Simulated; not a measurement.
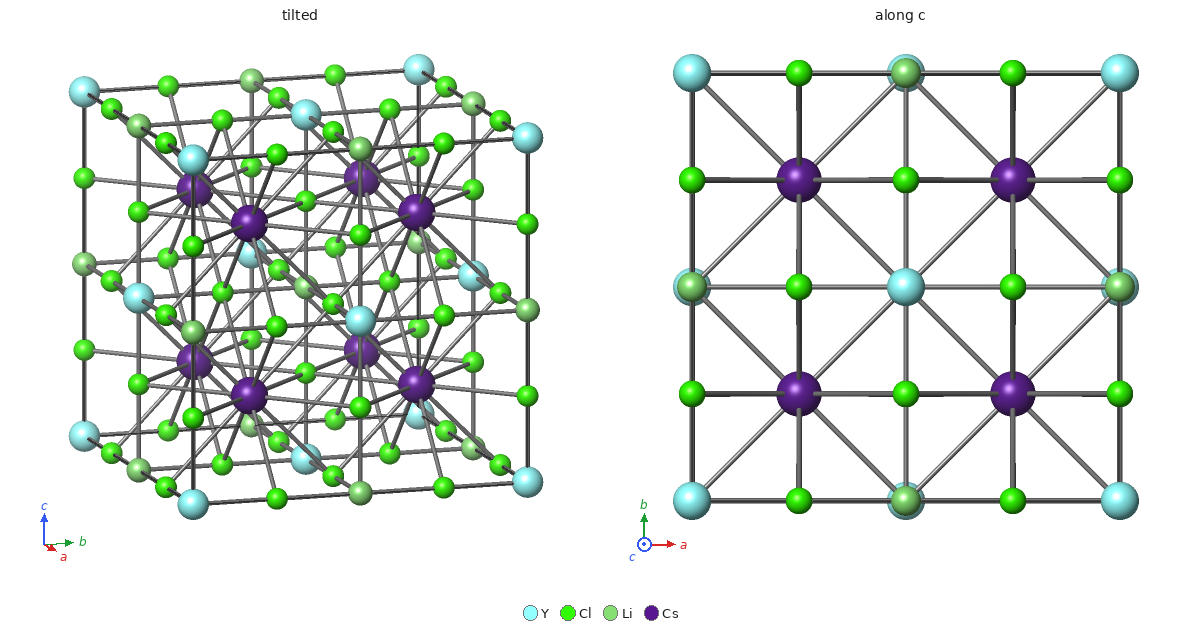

View slightly off an axis and along the c axis, drawn as a ball-and-stick model. The conventional unit cell is outlined; an atom on or near a face, edge or corner is repeated at each equivalent position. Cell: a = 10.39 Å, b = 10.39 Å, c = 10.39 Å, α = 90.00°, β = 90.00°, γ = 90.00°.

Shown is a structure as deposited in the Crystallography Open Database, scaled to 97.2 % of the listed volume, as it stood before any relaxation. The program was used for an electronic-structure calculation on it.

In words:

The structure is one of Cs2LiYCl6. It takes space group Fm-3m (No. 225) on a face-centred cubic lattice. The arrangement is known as double perovskite (elpasolite, K₂NaAlF₆ type). One cell contains 8 Cs, 4 Li, 4 Y, 24 Cl, 40 atoms in all. Y is coordinated by six Cl in an octahedral arrangement at about 2.6 Å. The neighbours of Cl are four Cs, one Y and one Li in a distorted octahedral arrangement (about 3.7 Å to Cs, 2.6 Å to Y, 2.6 Å to Li). The coordination shell of Li holds six Cl in an octahedral arrangement at about 2.6 Å. The Cs atoms are each bonded to twelve Cl in a cuboctahedral arrangement at about 3.7 Å. With all bonds counted the structure is a three-dimensional framework. Leaving out the bonds to Cs and Li, what remains is separate YCl6 groups.

The calculation: DFT, PAW plane waves, PBE, with wavefunction cutoff 420 eV, k-points about 0.21 Å⁻¹ apart, Fermi-Dirac smearing of 0.1 eV, no spin polarisation.

Classify it as metallic or gapped, with the value.

An insulator at this level, with a gap of 5.00 eV on the k-mesh.

Predict the Bader charges.

Cs +0.86 e; Li +0.91 e; Y +2.08 e; Cl -0.79 e.

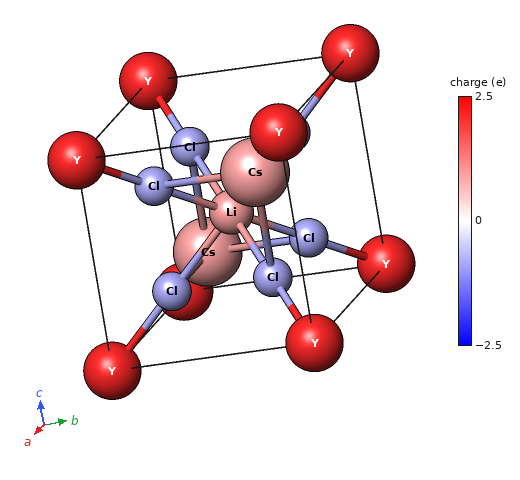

The atoms coloured by those charges. The run's cell of 10 atoms is drawn, so axes and origin can differ from the first picture.

Is this the optimised geometry for these settings?

No. The largest force is 0.23 eV/Å, on Cl. The pressure is 1.9 GPa, so the cell would expand.

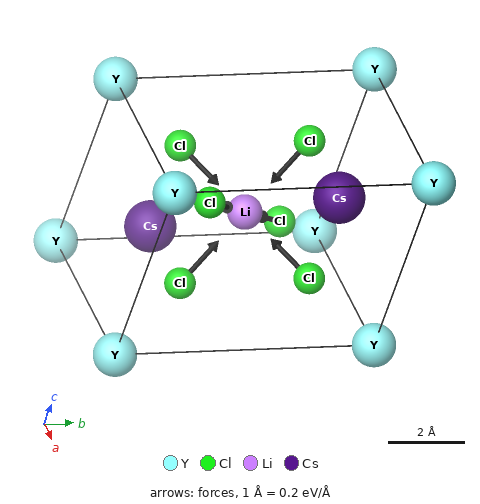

The forces as arrows. The run's cell of 10 atoms is drawn, so axes and origin can differ from the first picture.

Time and hardware: the run behind this (10 atoms in its input) took 82 s of wall time on one thread (processor not recorded). The program was a development build.
